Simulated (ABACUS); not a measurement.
## Geometry relaxation of LiF (part 1 of 2)

- system: LiF (Fm-3m, 2 atoms in the cell)
- method: Kohn-Sham DFT of a periodic cell, revPBE, PseudoDojo NC SR 0.5 PBE standard, no spin polarisation (ABACUS 3.10.1)

The structure derives from an entry of the Crystallography Open Database.

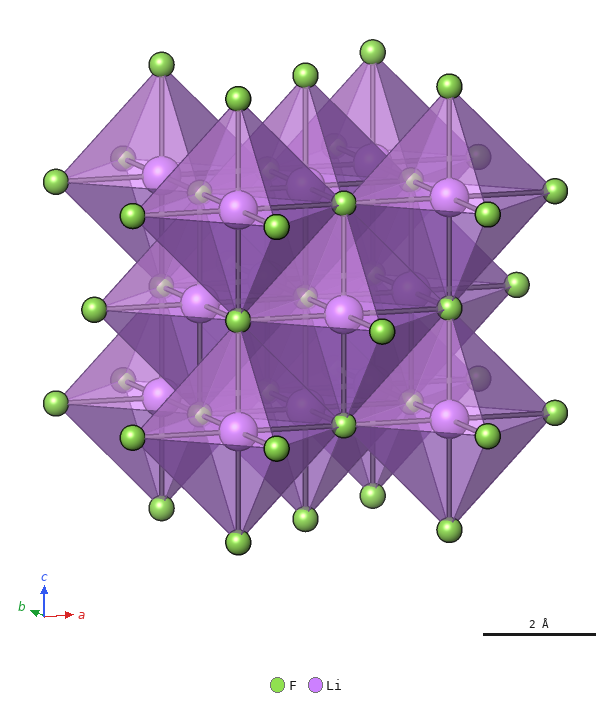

The starting structure (polyhedral view of the cell 4 times as large as that of the calculation, set on its symmetry axes, seen slightly off an axis; polyhedra are completed across the faces of the cell).

Summary:

```json
{"quantity": "outcome", "value": "converged"}
{"quantity": "space group (tolerance 0.01 Å)", "value": "Fm-3m (225)"}
{"quantity": "electrons treated", "value": "10"}
{"quantity": "free energy", "value": "−871.5303 eV"}
{"quantity": "Fermi energy", "value": "7.765 eV"}
{"quantity": "gap on the k-point mesh", "value": "8.74 eV"}
{"quantity": "pressure", "value": "0.32 GPa"}
{"quantity": "final volume", "value": "17.55 Å³"}
{"quantity": "largest force (length of the vector) at the end", "value": "under 0.001 eV/Å"}
{"quantity": "final cell", "value": "a = 2.917 Å, b = 2.917 Å, c = 2.917 Å, α = 60.00°, β = 60.00°, γ = 60.00°"}
{"quantity": "hardware", "value": "4 threads of Intel Xeon @ 2.50GHz (Skylake/Cascade Lake), 16 GiB of memory available, shared host"}
{"quantity": "wall time", "value": "8 s (CPU time 29 s)"}
{"quantity": "peak memory", "value": "0.36 GiB"}
```

The input:
```python
"""Relaxation by an ASE optimiser with ABACUS as a small file-based calculator."""
import re
import subprocess
import numpy as np
from ase.calculators.calculator import Calculator, all_changes
from ase.filters import FrechetCellFilter
from ase.io import read
from ase.optimize import LBFGS
from ase.stress import full_3x3_to_voigt_6_stress
from ase.units import Bohr, GPa

atoms = read("POSCAR")
atoms = atoms[(-atoms.numbers).argsort(kind="stable")]  # ABACUS lists atoms element by element
pseudo = {'F': 'F.upf', 'Li': 'Li.upf'}
orbital = {}
magmoms = None
kmesh = [9, 9, 9]
params = {
    'suffix': 'LiF',
    'calculation': 'scf',
    'basis_type': 'pw',
    'pseudo_dir': './',
    'symmetry': 1,
    'dft_functional': 'revpbe',
    'ecutwfc': 84,
    'pseudo_rcut': 10,
    'nspin': 1,
    'nbands': 9,
    'ks_solver': 'dav',
    'smearing_method': 'fd',
    'smearing_sigma': 0.00367493,
    'scf_thr': 1e-08,
    'scf_nmax': 100,
    'mixing_type': 'broyden',
    'mixing_beta': 0.7,
    'cal_force': 1,
    'cal_stress': 1,
    'kpar': 4,
}


def write_input(atoms):
    symbols = atoms.get_chemical_symbols()
    elements = list(dict.fromkeys(symbols))
    lines = ["ATOMIC_SPECIES"] + [f"{e} {atoms.get_masses()[symbols.index(e)]:.4f} {pseudo[e]}" for e in elements]
    if orbital:
        lines += ["", "NUMERICAL_ORBITAL"] + [orbital[e] for e in elements]
    lines += ["", "LATTICE_CONSTANT", f"{1 / Bohr:.10f}", "", "LATTICE_VECTORS"]
    lines += [" ".join(f"{x:.10f}" for x in v) for v in atoms.cell]
    lines += ["", "ATOMIC_POSITIONS", "Direct"]
    for e in elements:
        lines += ["", e, "0.0", str(symbols.count(e))]
        for i, p in enumerate(atoms.get_scaled_positions(wrap=False)):
            if symbols[i] == e:
                mag = "" if magmoms is None else " mag " + " ".join(str(x) for x in (magmoms[i] if isinstance(magmoms[i], list) else [magmoms[i]]))
                lines.append(" ".join(f"{x:.10f}" for x in p) + " 1 1 1" + mag)
    open("STRU", "w").write("\n".join(lines) + "\n")
    open("KPT", "w").write("K_POINTS\n0\nGamma\n%d %d %d 0 0 0\n" % tuple(kmesh))
    open("INPUT", "w").write("INPUT_PARAMETERS\n" + "".join(f"{k:<20s}{v}\n" for k, v in params.items()))


class Abacus(Calculator):
    implemented_properties = ["energy", "free_energy", "forces", "stress"]

    def calculate(self, atoms=None, properties=("energy",), system_changes=all_changes):
        super().calculate(atoms, properties, system_changes)
        write_input(self.atoms)
        subprocess.run(['mpirun', '-np', '4', 'abacus'], check=True)
        log = open("OUT.LiF/running_scf.log").read()
        if "charge density convergence is achieved" not in log:
            raise RuntimeError("SCF not converged")
        rows = lambda title, n: np.array([l.split()[-3:] for l in log.split(title)[-1].split("\n")[2:2 + n]], float)
        energy = float(re.findall(r"FINAL_ETOT_IS (\S+)", log)[-1])
        stress = -rows("TOTAL-STRESS", 3) / 10 * GPa  # ABACUS prints kbar, compression positive
        self.results = dict(energy=energy, free_energy=energy, forces=rows("TOTAL-FORCE", len(self.atoms)), stress=full_3x3_to_voigt_6_stress(stress))


atoms.calc = Abacus()
opt = LBFGS(FrechetCellFilter(atoms), logfile="opt.log", trajectory="relax.traj")
print("optimiser converged:", opt.run(fmax=0.02, steps=60))
```

File POSCAR:
```
LiF
1.0
    0.0000000000      2.0140000000      2.0140000000
    2.0140000000      0.0000000000      2.0140000000
    2.0140000000      2.0140000000      0.0000000000
F Li
1 1
Direct
    0.5000000000      0.5000000000      0.5000000000
    0.0000000000      0.0000000000      0.0000000000
```

File INPUT:
```
INPUT_PARAMETERS
suffix              LiF
calculation         scf
basis_type          pw
pseudo_dir          ./
symmetry            1
dft_functional      revpbe
ecutwfc             84
pseudo_rcut         10
nspin               1
nbands              9
ks_solver           dav
smearing_method     fd
smearing_sigma      0.00367493
scf_thr             1e-08
scf_nmax            100
mixing_type         broyden
mixing_beta         0.7
cal_force           1
cal_stress          1
kpar                4
```

File STRU:
```
ATOMIC_SPECIES
F 18.9984 F.upf
Li 6.9400 Li.upf

LATTICE_CONSTANT
1.8897261258

LATTICE_VECTORS
0.0000000000 2.0627546114 2.0627546114
2.0627546114 0.0000000000 2.0627546114
2.0627546114 2.0627546114 -0.0000000000

ATOMIC_POSITIONS
Direct

F
0.0
1
0.5000000000 0.5000000000 0.5000000000 1 1 1

Li
0.0
1
0.0000000000 0.0000000000 -0.0000000000 1 1 1
```

File KPT:
```
K_POINTS
0
Gamma
9 9 9 0 0 0
```

Launched with:
```bash
OMP_NUM_THREADS=1 python run_abacus.py > log
```

Log:
```
ABACUS v3.10.1

               Atomic-orbital Based Ab-initio Computation at UStc

 ------------------------------------------------------------------------------------

 READING GENERAL INFORMATION
                           global_out_dir = OUT.LiF/
                           global_in_card = INPUT
                               pseudo_dir = ./
                              orbital_dir =
                                    DSIZE = 4
                                    GSIZE = 1

 READING UNITCELL INFORMATION
                                    ntype = 2
                  lattice constant (Bohr) = 1.88973
              lattice constant (Angstrom) = 1

 READING ATOM TYPE 1
                               atom label = F
                      L=0, number of zeta = 1
                      L=1, number of zeta = 1
                      L=2, number of zeta = 1
             number of atom for this type = 1

 READING ATOM TYPE 2
                               atom label = Li
                      L=0, number of zeta = 1
                      L=1, number of zeta = 1
                      L=2, number of zeta = 1
             number of atom for this type = 1

                        TOTAL ATOM NUMBER = 2
DIRECT COORDINATES
    atom                   x                   y                   z     mag                  vx                  vy                  vz
taud_F1            0.5000000000        0.5000000000        0.5000000000  0.0000        0.0000000000        0.0000000000        0.0000000000
taud_Li1            0.0000000000        0.0000000000        0.0000000000  0.0000        0.0000000000        0.0000000000        0.0000000000

                          Volume (Bohr^3) = 118.459
                             Volume (A^3) = 17.5538

 Lattice vectors: (Cartesian coordinate: in unit of a_0)
                   +0            +2.06275            +2.06275
             +2.06275                  +0            +2.06275
             +2.06275            +2.06275                  -0
 Reciprocal vectors: (Cartesian coordinate: in unit of 2 pi/a_0)
            -0.242394           +0.242394           +0.242394
            +0.242394           -0.242394           +0.242394
            +0.242394           +0.242394           -0.242394
 The esolver type has been set to : ksdft_pw

                PAO radial cut off (Bohr) = 10

 Read in pseudopotential file is F.upf
                     pseudopotential type = NC
          exchange-correlation functional = PBE
                 nonlocal core correction = 1
                        valence electrons = 7
                                     lmax = 2
                           number of zeta = 2
                     number of projectors = 5
                           L of projector = 0
                           L of projector = 0
                           L of projector = 1
                           L of projector = 1
                           L of projector = 2
 XC functional updated to : revpbe
          exchange-correlation functional = REVPBE
                PAO radial cut off (Bohr) = 10

 Read in pseudopotential file is Li.upf
                     pseudopotential type = NC
          exchange-correlation functional = PBE
                 nonlocal core correction = 0
                        valence electrons = 3
                                     lmax = 1
                           number of zeta = 2
                     number of projectors = 4
                           L of projector = 0
                           L of projector = 0
                           L of projector = 1
                           L of projector = 1
 XC functional updated to : revpbe
          exchange-correlation functional = REVPBE
     initial pseudo atomic orbital number = 6

 SETUP THE ELECTRONS NUMBER
             electron number of element F = 7
       total electron number of element F = 7
            electron number of element Li = 3
      total electron number of element Li = 3
            AUTOSET number of electrons:  = 10
                           occupied bands = 5
                                   NBANDS = 9
                                   NLOCAL = 18

%%%%%%%%%%%%%%%%%%%%%%%%%%%%%%%%%%%%%%%%%%%%%%%%%%%%%%%%%%%%%%%%%%%%%%%%%%%%%%%%%%%%%%%%%%%%%%%%%%%%%%%%%%
 Warning: the number of valence electrons in pseudopotential > 1 for Li: [He] 2s1
 Pseudopotentials with additional electrons can yield (more) accurate outcomes, but may be less efficient.
 If you're confident that your chosen pseudopotential is appropriate, you can safely ignore this warning.
%%%%%%%%%%%%%%%%%%%%%%%%%%%%%%%%%%%%%%%%%%%%%%%%%%%%%%%%%%%%%%%%%%%%%%%%%%%%%%%%%%%%%%%%%%%%%%%%%%%%%%%%%%

 SETUP THE PLANE WAVE BASIS
 energy cutoff for charge/potential (unit:Ry) = 336
            fft grid for charge/potential = [ 36, 36, 36 ]
                        fft grid division = [ 1, 1, 1 ]
        big fft grid for charge/potential = [ 36, 36, 36 ]
                                     nbxx = 46656
                                     nrxx = 46656

 SETUP PLANE WAVES FOR CHARGE/POTENTIAL
                    number of plane waves = 12339
                         number of sticks = 703

 PARALLEL PW FOR CHARGE/POTENTIAL
     PROC   COLUMNS(POT)             PW
        1            703          12339
 --------------- sum -------------------
        1            703          12339
                            number of |g| = 174
                                  max |g| = 30.3176
                                  min |g| = 0

----------- Double Check Mixing Parameters Begin ------------
mixing_type: broyden
mixing_beta: 0.7
mixing_gg0: 1
mixing_gg0_min: 0.1
mixing_ndim: 8
----------- Double Check Mixing Parameters End ------------

 LATTICE VECTORS: (CARTESIAN COORDINATE: IN UNIT OF A0)
                   +0            +2.06275            +2.06275
             +2.06275                  +0            +2.06275
             +2.06275            +2.06275                  -0
                       right hand lattice = 1
                                   NORM_A = 2.91718
                                   NORM_B = 2.91718
                                   NORM_C = 2.91718
                           ALPHA (DEGREE) = 60
                           BETA  (DEGREE) = 60
                           GAMMA (DEGREE) = 60

 The lattice vectors have been changed (STRU_SIMPLE.cif)

(for optimal symmetric configuration:)
                             BRAVAIS TYPE = 3
                     BRAVAIS LATTICE NAME = 03. Cubic F (face-centered)
                                    ibrav = 3
                                    IBRAV = 3
                                  BRAVAIS = FACE CENTERED CUBIC
                       LATTICE CONSTANT A = 4.12551
Original cell was already a primitive cell.
                        ROTATION MATRICES = 48
              PURE POINT GROUP OPERATIONS = 48
                   SPACE GROUP OPERATIONS = 48
                              POINT GROUP = O_h
               POINT GROUP IN SPACE GROUP = O_h

 SETUP K-POINTS
                                    nspin = 1
                   Input type of k points = Monkhorst-Pack(Gamma)
                                   nkstot = 729
                       right hand lattice = 1
(for reciprocal lattice: )
                             BRAVAIS TYPE = 2
                     BRAVAIS LATTICE NAME = 02. Cubic I (body-centered)
                                    ibrav = 2
                       right hand lattice = 1
(for k-lattice: )
                             BRAVAIS TYPE = 2
                     BRAVAIS LATTICE NAME = 02. Cubic I (body-centered)
                                    ibrav = 2
                       right hand lattice = 1
                        ROTATION MATRICES = 48
                               nkstot_ibz = 35
K-POINTS REDUCTION ACCORDING TO SYMMETRY
     IBZ    DIRECT_X    DIRECT_Y    DIRECT_Z  WEIGHT  ibz2bz
       1  0.00000000  0.00000000  0.00000000  0.0014       0
       2  0.11111111  0.11111111  0.11111111  0.0110       1
       3  0.22222222  0.22222222  0.22222222  0.0110       2
       4  0.33333333  0.33333333  0.33333333  0.0110       3
       5  0.44444444  0.44444444  0.44444444  0.0110       4
       6  0.11111111  0.11111111  0.00000000  0.0082      10
       7  0.22222222  0.22222222  0.11111111  0.0329      11
       8  0.33333333  0.33333333  0.22222222  0.0329      12
       9  0.44444444  0.44444444  0.33333333  0.0329      13
      10 -0.44444444  0.44444444  0.44444444  0.0329      14
      11  0.44444444  0.33333333  0.33333333  0.0329      15
      12  0.22222222  0.22222222  0.33333333  0.0329      16
      13  0.22222222  0.11111111  0.11111111  0.0165      17
      14  0.22222222  0.22222222  0.00000000  0.0082      20
      15  0.33333333  0.11111111  0.33333333  0.0329      21
      16  0.44444444  0.44444444  0.22222222  0.0329      22
      17 -0.33333333  0.44444444  0.44444444  0.0329      23
      18 -0.44444444  0.33333333  0.33333333  0.0329      24
      19  0.44444444  0.22222222  0.22222222  0.0165      25
      20  0.33333333  0.33333333  0.00000000  0.0082      30
      21  0.44444444  0.44444444  0.11111111  0.0329      31
      22 -0.22222222  0.44444444  0.44444444  0.0329      32
      23 -0.33333333  0.33333333  0.33333333  0.0165      33
      24  0.44444444  0.44444444  0.00000000  0.0082      40
      25 -0.11111111  0.44444444  0.44444444  0.0165      41
      26  0.33333333  0.11111111  0.22222222  0.0329     102
      27  0.44444444  0.33333333  0.22222222  0.0658     103
      28 -0.44444444  0.44444444  0.33333333  0.0658     104
      29  0.44444444  0.33333333  0.11111111  0.0329     112
      30 -0.44444444  0.44444444  0.22222222  0.0658     113
[... 5 further k points ...]

                               nkstot now = 35
[... K-POINTS DIRECT COORDINATES: 35 rows ...]

           k-point number in this process = 9
       minimum distributed K point number = 8
[... stars of the k points ...]

[... K-POINTS CARTESIAN COORDINATES: 9 rows ...]

[... K-POINTS DIRECT COORDINATES: 9 rows ...]

 SETUP PLANE WAVES FOR WAVE FUNCTIONS
     energy cutoff for wavefunc (unit:Ry) = 84
              fft grid for wave functions = [ 36, 36, 36 ]
                    number of plane waves = 1893
                         number of sticks = 199

 PARALLEL PW FOR WAVE FUNCTIONS
     PROC   COLUMNS(POT)             PW
        1            199           1893
 --------------- sum -------------------
        1            199           1893
```
